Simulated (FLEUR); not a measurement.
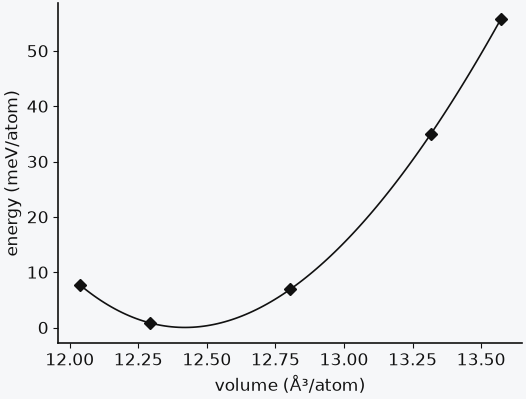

The figure shows the energy against volume.

How it was computed, with FLEUR MaX-R8.1 (later development tree): all-electron LAPW DFT, collinear spins; energies at scaled volumes of the given cell, shape and fractions fixed, counted from the fit's minimum, third-order Birch-Murnaghan fit. Level: SCAN, collinear spin.

**For which of these solids was it computed?**
A. Co, P6_3/mmc (No. 194)
B. CoSi₂, Fm-3m (No. 225)
C. V, Im-3m (No. 229)

B, CoSi₂: energy from 0.83 meV/atom to 55.78 meV/atom, V0 12.42 Å³/atom, B0 197 GPa. The others give: Co, energy from 0.86 meV/atom to 35.96 meV/atom, V0 10.53 Å³/atom, B0 235 GPa; V, energy from 0.36 meV/atom to 82.92 meV/atom, V0 13.25 Å³/atom, B0 190 GPa.

For Co, limits of the calculation: the atomic fractions, and in a volume scan the shape, are frozen while scaling, which makes layered, chain and framework solids too stiff.
